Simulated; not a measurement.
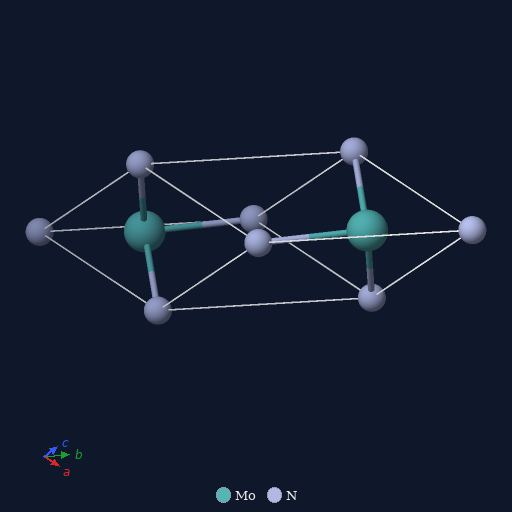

System: Mo₂N, space group R-3m (No. 166). The picture shows the cell.

The given structure:
```xyz
3
Lattice="1.4403 0.8315 4.9908 -1.4403 0.8315 4.9908 0.0000 -1.6631 4.9908" Properties=species:S:1:pos:R:3 pbc="T T T"
Mo    0.0000    0.0000    3.6358
Mo    0.0000    0.0000   11.3367
N     0.0000    0.0000    0.0000
```

Computed with an electronic-structure code: homogeneous strain of a crystal along one Voigt pattern with engineering shear, fractional coordinates fixed, by plane-wave density functional theory with PAW datasets, free energies less that of the undisturbed cell, pressure positive in compression; scalar-relativistic. Level: r2SCAN, no spin polarisation.

wave cutoff 500 eV; k mesh 18×18×18; occupations Gaussian; smearing width 0.15 eV; k shift (0, 0, 0) (mesh steps); start relaxed; strain pattern (1, 0, 0, 0, 0, 0) (xx yy zz yz xz xy with engineering shear).

What does the calculation give for the energy change, tensile stress summed over the strain pattern and pressure against strain? The strain takes the values −0.060, −0.030, 0.000, 0.015, 0.045, 0.060.

The energy rises on both sides of the starting structure, which is therefore the lowest of these points. The energy change is 77.64 meV/atom at strain −0.060 and 58.19 meV/atom at 0.060; the lowest computed point is at strain 0.000 (0.00 meV/atom), and no other minimum shows. The tensile stress summed over the strain pattern rises from −37.0 GPa at strain −0.060 to 24.3 GPa at 0.060, and changes sign near 0.000. The pressure falls from 23.8 GPa at strain −0.060 to −16.3 GPa at 0.060, and changes sign near 0.000.

```tsv
strain	energy change (meV/atom)	tensile stress summed over the strain pattern (GPa)	pressure (GPa)
-0.060	77.64	-37.0	23.8
-0.030	18.11	-16.8	10.8
0.000	0.00	0.0	0.0
0.015	4.02	7.1	-4.7
0.045	33.83	19.1	-12.8
0.060	58.19	24.3	-16.3
```

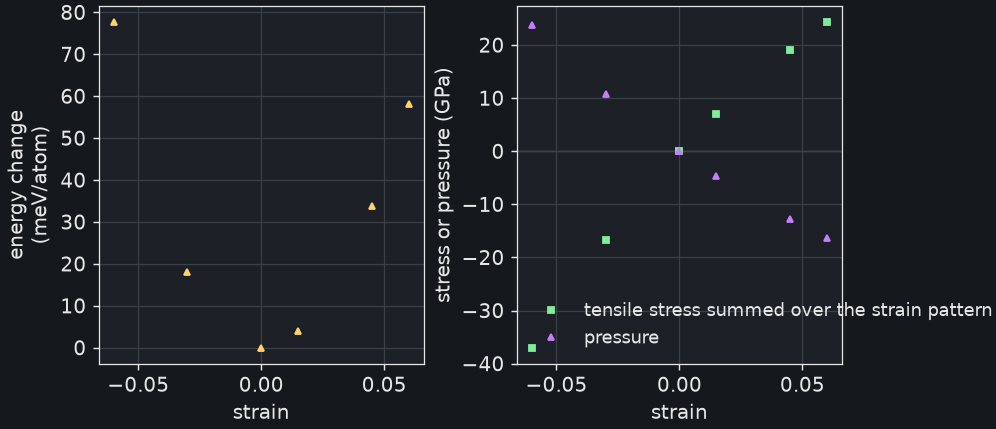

Keep in mind: no spin polarisation, a magnetic state may lie lower.

Cost: 6 of the runs behind this (r2SCAN single point; inputs of 3 atoms) needed 49 s to 2 min of wall time each (median 94 s), on one thread of Intel Xeon Platinum 8488C (Sapphire Rapids). Launch command: `dft run input.yaml --threads 1 --pin off --max-ram 2560MiB --backend cpu --events-out ev --progress --plain --runs-dir out`. The hosts were shared, so the times are rough. The program was a development build.
